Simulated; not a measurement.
MgGa$_{23}$N$_{24}$ and related structures: several calculations on one system

**1. Relaxation**

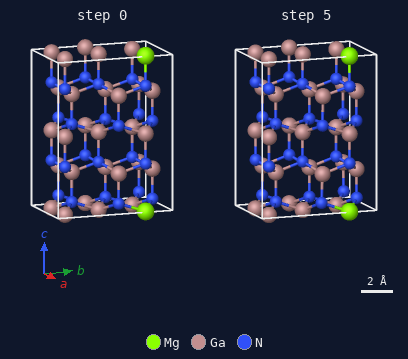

The structure of a defect cell of composition MgGa$_{23}$N$_{24}$ before (left) and after (right) a relaxation, at one scale.

A ball-and-stick model of the cell of the calculation, reduced to other axes, seen slightly off an axis. Lengths and directions refer to the drawn axes.

The calculation used DFT, PBE, plane-wave PAW, default files, scalar-relativistic, frozen cores. Settings: plane-wave cutoff 420 eV; k-point mesh 4 × 3 × 3; occupations fermi dirac; smearing width 0.01 eV; collinear spin; potentials kind: paw, frozen_core: stored; atoms relaxed in a fixed cell; force threshold 0.02 eV/Å; at most 50 steps.

Summarise the run.

Answer. The atom that moves furthest is an N atom (0.096 Å roughly along [0 −2 1]). Largest moves by element: N 0.096 Å, Ga 0.031 Å, Mg 0.021 Å. The lattice vectors keep their values. Among the contacts that change: Mg–N 1.930 → 2.021 Å, Ga–N 1.989 → 1.912 Å, Ga–N 1.989 → 1.942 Å, Mg–N 1.989 → 2.023 Å. Bond angles that change, for instance: N–Ga–N 111.0° → 106.3°, Mg–N–Ga 111.0° → 107.1°, Ga–N–Ga 107.9° → 111.3°. After 4 accepted moves (5 points after the start) the energy has fallen by 0.490 eV per cell of the calculation. Largest force component: 1.5 eV/Å at the start, 0.014 eV/Å at the end. 1 step only repeated the SCF at the same geometry. The program noted that the starting moments weren't kept. Cost: 27 min on 4 threads of Intel(R) Xeon(R) Platinum 8259CL CPU @ 2.50GHz (Skylake/Cascade Lake), on a shared host, peak memory 6.3 GiB.

Limits of the set-up: the periodic images lie only 6.4 Å apart, so the values are limited by the cell's size.

**2. Relaxation**

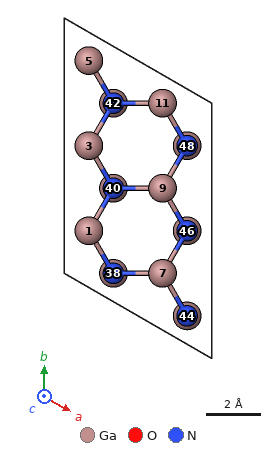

Starting structure of a defect cell of composition Ga₂₄N₂₃O (cell charge +1). Style: ball-and-stick. Shown: the cell of the calculation, along the c axis.

Computed with an electronic-structure code, DFT, PBE, plane-wave PAW, default files, scalar-relativistic, frozen cores.

Set-up: plane-wave cutoff 420 eV; k-point mesh 4 × 3 × 3; occupations fermi dirac; smearing width 0.01 eV; no spin polarisation; potentials kind: paw, frozen_core: stored; atoms relaxed in a fixed cell; force threshold 0.02 eV/Å; at most 50 steps.

```
CELL_PARAMETERS angstrom
6.36000 0.00000 0.00000
-4.77000 8.26188 0.00000
0.00000 0.00000 10.33200
ATOMIC_POSITIONS crystal
Ga 0.16667 0.22222 0.00000
Ga 0.16667 0.22222 0.50000
Ga 0.16667 0.55556 0.00000
Ga 0.16667 0.55556 0.50000
Ga 0.16667 0.88889 0.00000
Ga 0.16667 0.88889 0.50000
Ga 0.66667 0.22222 0.00000
Ga 0.66667 0.22222 0.50000
Ga 0.66667 0.55556 0.00000
Ga 0.66667 0.55556 0.50000
Ga 0.66667 0.88889 0.00000
Ga 0.66667 0.88889 0.50000
Ga 0.33333 0.11111 0.25000
Ga 0.33333 0.11111 0.75000
Ga 0.33333 0.44444 0.25000
Ga 0.33333 0.44444 0.75000
Ga 0.33333 0.77778 0.25000
Ga 0.33333 0.77778 0.75000
Ga 0.83333 0.11111 0.25000
Ga 0.83333 0.11111 0.75000
Ga 0.83333 0.44444 0.25000
Ga 0.83333 0.44444 0.75000
Ga 0.83333 0.77778 0.25000
Ga 0.83333 0.77778 0.75000
O 0.16667 0.22222 0.19250
N 0.16667 0.22222 0.69250
N 0.16667 0.55556 0.19250
N 0.16667 0.55556 0.69250
N 0.16667 0.88889 0.19250
N 0.16667 0.88889 0.69250
N 0.66667 0.22222 0.19250
N 0.66667 0.22222 0.69250
N 0.66667 0.55556 0.19250
N 0.66667 0.55556 0.69250
N 0.66667 0.88889 0.19250
N 0.66667 0.88889 0.69250
N 0.33333 0.11111 0.44250
N 0.33333 0.11111 0.94250
N 0.33333 0.44444 0.44250
N 0.33333 0.44444 0.94250
N 0.33333 0.77778 0.44250
N 0.33333 0.77778 0.94250
N 0.83333 0.11111 0.44250
N 0.83333 0.11111 0.94250
N 0.83333 0.44444 0.44250
N 0.83333 0.44444 0.94250
N 0.83333 0.77778 0.44250
N 0.83333 0.77778 0.94250
```

What does the optimiser find from here?

Answer. Over 4 geometry steps the energy falls by 0.592 eV per cell of the calculation. The largest force component goes from 1.8 to 0.0042 eV/Å. The largest move is that of Ga15, 0.091 Å roughly along [1 2 1]. By element the largest moves are Ga 0.091 Å, N 0.029 Å, O 0.023 Å. The lattice vectors keep their values. Among the contacts that change: Ga15–O25 1.930 → 2.025 Å, Ga13–O25 1.930 → 2.016 Å, Ga13–N37 1.989 → 1.918 Å, Ga1–O25 1.989 → 2.039 Å. Bond angles that change, for instance: Ga13–N31–Ga19 111.0° → 105.1°, Ga2–N37–Ga13 107.9° → 112.0°, Ga15–N33–Ga23 111.0° → 107.0°.

The end point in the same view:

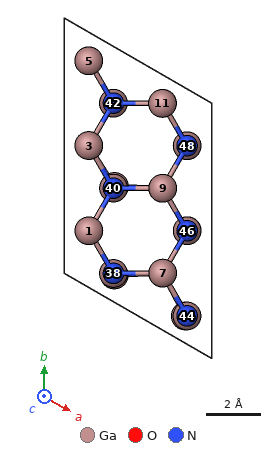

Limits of the set-up: the periodic images lie only 6.4 Å apart, so the values are limited by the cell's size; the cell is charged, on a uniform background, and energies carry no finite-size correction.

**3. Defect**

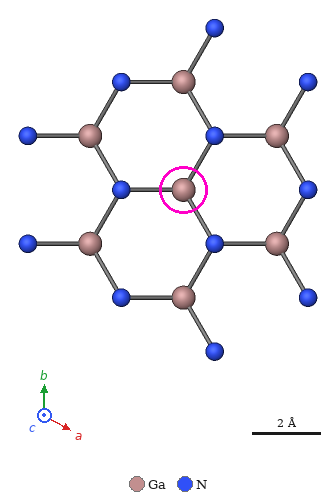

Perfect GaN. Style: ball-and-stick. Shown: the atoms within 5.2 Å of one point, in a slice 5.0 Å thick across the line of sight, along the c axis.

All numbers below come from DFT, PBE, plane-wave PAW, default files, scalar-relativistic, frozen cores. (plane-wave cutoff 420 eV; k-point mesh 4 × 3 × 3; occupations fermi dirac; smearing width 0.01 eV; no spin polarisation) A uniform background neutralises the charged cell. The axes drawn are those of the host's conventional cell.

A gallium atom is replaced by beryllium at the ringed place, in charge state −1. The supercell has 48 sites, and the atoms are relaxed at the host's cell.

How do the neighbours respond?

Answer. In the host the Ga atom has 4 N at 1.93 to 1.99 Å; the Be atom ends with 4 N at 1.80 to 1.83 Å. Of the host's atoms, a nitrogen atom moves furthest from its site, by 0.15 Å. Relaxing the atoms from the host's sites lowers the energy by 0.82 eV.

The relaxed defect, seen from the same direction:

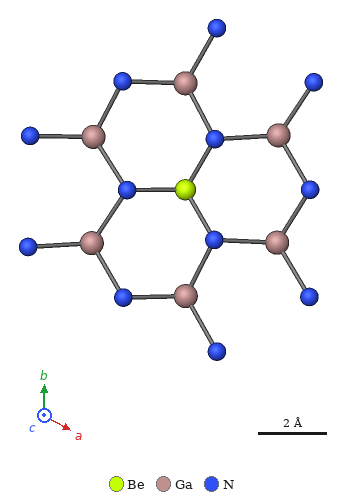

Limits of the set-up: the periodic images lie only 6.4 Å apart, so the values are limited by the cell's size; the cell is charged, on a uniform background, and energies carry no finite-size correction.

**4. Defect**

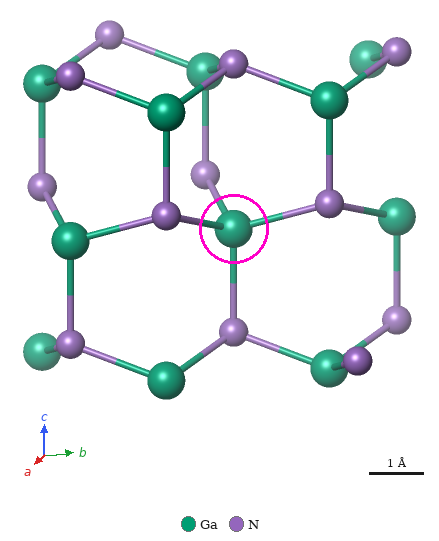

Perfect GaN. Style: ball-and-stick. Shown: the atoms within 4.6 Å of one point, in a slice 4.2 Å thick across the line of sight, slightly off an axis.

These are results of an electronic-structure code, DFT, PBE, plane-wave PAW, default files, scalar-relativistic, frozen cores, not measurements. Settings: plane-wave cutoff 420 eV; k-point mesh 4 × 3 × 3; occupations fermi dirac; smearing width 0.01 eV; no spin polarisation. The axes drawn are those of the host's conventional cell.

A gallium atom is replaced by indium at the ringed place, in charge state 0. The supercell has 48 sites, and the atoms are relaxed at the host's cell.

Q: Predict the relaxed surroundings of the defect.

A: In the host the Ga atom has 4 N at 1.93 to 1.99 Å; the In atom ends with 4 N at 2.08 to 2.11 Å. Of the host's atoms, a nitrogen atom moves furthest from its site, by 0.17 Å. Relaxing the atoms from the host's sites lowers the energy by 1.32 eV.

The relaxed defect, seen from the same direction:

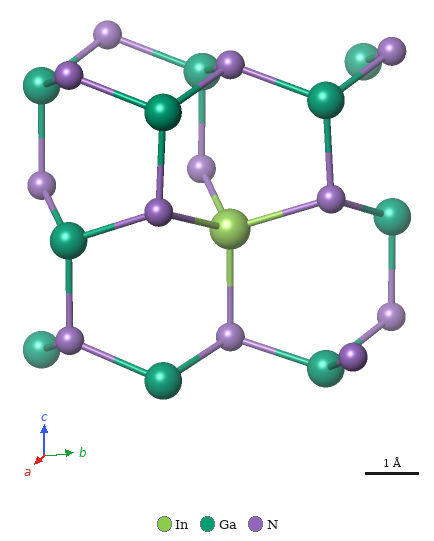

Limits of the set-up: the periodic images lie only 6.4 Å apart, so the values are limited by the cell's size.
